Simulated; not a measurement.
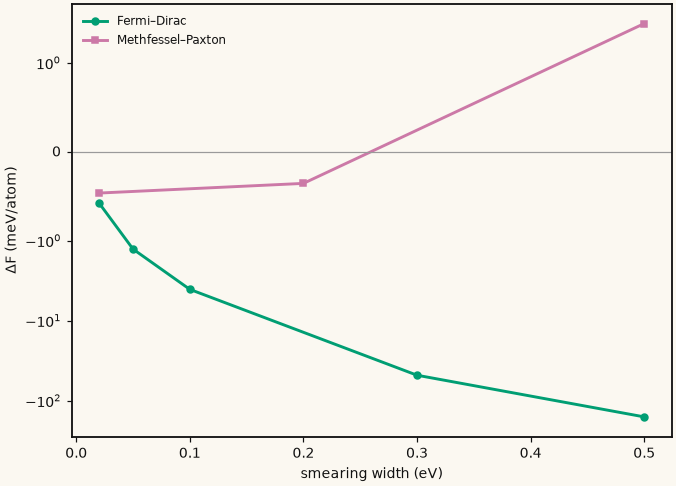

Free energy against smearing width for several smearing schemes.
- system: Ta$_{2}$C (P-3m1, 3 atoms in the cell)
- method: DFT PBE, scalar-relativistic, plane waves, PAW; cutoff 420 eV, 15×15×8 k-mesh
ΔF is counted from the tetrahedron result.

### How far does each scheme shift the free energy at its largest width?

Fermi–Dirac smearing: −160 meV/atom at 0.5 eV. Methfessel–Paxton smearing: 3.1 meV/atom at 0.5 eV. Plain smearing lowers the free energy by a term of second order in the width; Methfessel–Paxton and cold smearing are built to cancel that term.

Timing: 9 timed runs behind this (PBE single point; inputs of 3 atoms) took 3.2 to 3.7 s of wall time each (median 3.3 s), on 2 threads (processor not recorded). The program was a development build.
